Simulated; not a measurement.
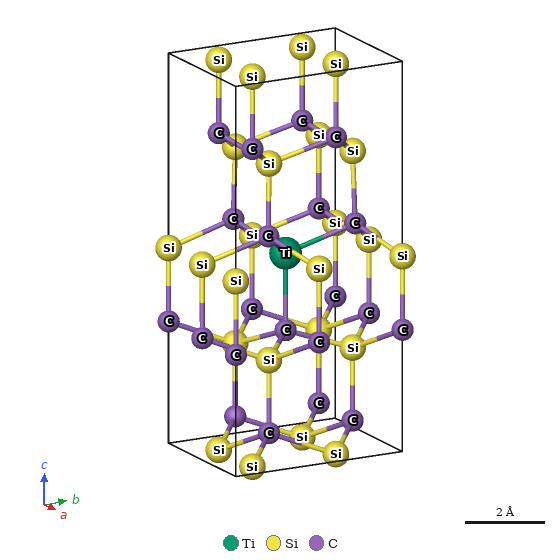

Shown here is a ball-and-stick view of the crystal, taken from a general direction. One supercell is framed, with atoms on its boundary repeated. The host is SiC, in a cell of 32 sites, and the cell is neutral.

Question: How does this supercell depart from the perfect host?

Answer: Titanium on a silicon site (a substitutional impurity). It is bonded to four C in a tetrahedral arrangement at about 2.0 Å.

The numbers come from DFT LDA, scalar-relativistic, plane waves, PAW, using plane-wave cutoff 420 eV, a 2×2×2 k-point grid, Gaussian smearing of 0.01 eV, collinear spins.

Question: Does the defective cell carry a moment?

Answer: No net moment.

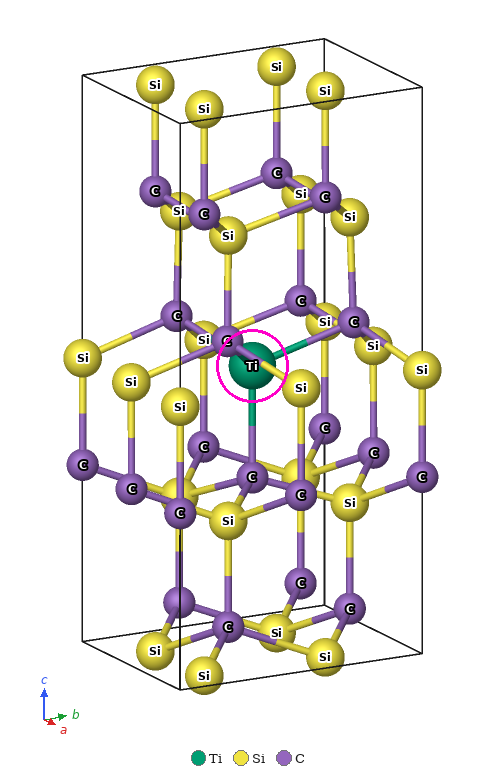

The same cell with a ring at the defect's site.

The atoms were relaxed in the host's cell with the program, DFT LDA, scalar-relativistic, plane waves, PAW.

Time and hardware: the LDA relaxation behind this (32 atoms in its input) took 77 s of wall time on 4 threads of Intel Xeon at 2.5 GHz (Skylake/Cascade Lake), with a peak memory of 1.4 GiB. The machine was shared, and the program was a development build.
